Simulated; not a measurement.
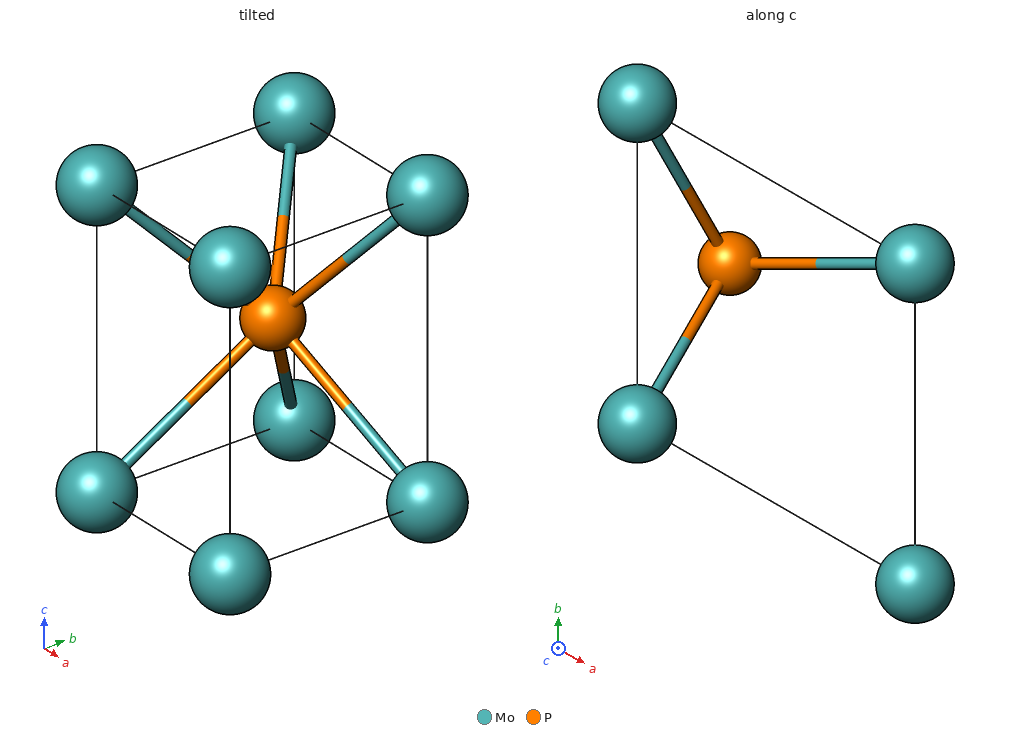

Ball-and-stick drawing of the structure, looking slightly off an axis and along the c axis. The conventional unit cell is outlined; an atom on or near a face, edge or corner is repeated at each equivalent position.

Cell parameters: a = 3.270 Å, b = 3.270 Å, c = 3.134 Å, α = 90.00°, β = 90.00°, γ = 120.00°.

Bond cut-offs: Mo–P up to 3.09 Å (cut-off distances).

> What is the formula unit?

MoP. The cell holds 1 Mo, 1 P, counting shared atoms by their share.

> State the space group and its number.

P-6m2 (No. 187), with Mo on 1a and P on 1d.

> Identify the structure type.

Tungsten carbide (WC) type.

> What lies around P?

Each P has six Mo in a trigonal prismatic arrangement at about 2.5 Å.

> How do the bonded atoms link up through the crystal?

The bonds build a three-dimensional framework.

Provenance: a structure based on an entry of the Crystallography Open Database. It was relaxed with the program, DFT PBEsol, scalar-relativistic, plane waves, PAW under a constraint or pressure on the cell, so some stress remains.

At this level of theory the cell isn't at rest (stretched, at -5 GPa), so its distances can differ from those at equilibrium, the more so the softer the solid.

The PBEsol cell relaxation behind this (2 atoms in its input) needed 55 s on one thread of Arm Neoverse V2, with a peak memory of 0.46 GiB. Command: `dft run input.yaml --threads 1 --pin off --max-ram 2560MiB --backend cpu --events-out ev --progress --plain --runs-dir out`. The host was shared, so the time is rough. The program was a development build.
